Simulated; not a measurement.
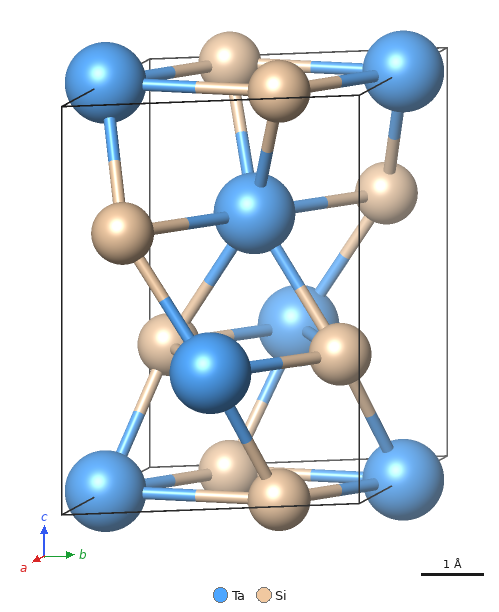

View slightly off an axis, drawn as a ball-and-stick model. The frame is the conventional unit cell; atoms at its boundary are shown with their periodic copies.

Size of the cell: a = 4.956 Å, b = 4.956 Å, c = 6.706 Å, α = 90.00°, β = 90.00°, γ = 120.00°.

> What ratio of elements does the structure have?

TaSi2. The cell holds 3 Ta, 6 Si, counting shared atoms by their share.

> Which of the 230 space groups is it?

P6_422 (No. 181), with Ta on 3c and Si on 6i.

> What kind of network do the bonds form?

The bonds build a three-dimensional framework.

The cell started as a structure based on an entry of the Crystallography Open Database. It was relaxed at fixed volume with DFT r2SCAN, scalar-relativistic, plane waves, PAW.

At this level of theory the run's own cell isn't at rest (stretched, at -15 GPa), so its distances can differ from those at equilibrium, the more so the softer the solid.

Time and hardware: the r2SCAN fixed-volume relaxation behind this (9 atoms in its input) took 45 s (wall time) on 2 threads of AMD EPYC 9R45 (Zen 5), with a peak memory of 1 GiB. The host was shared, so the time is rough. The program was a development build.
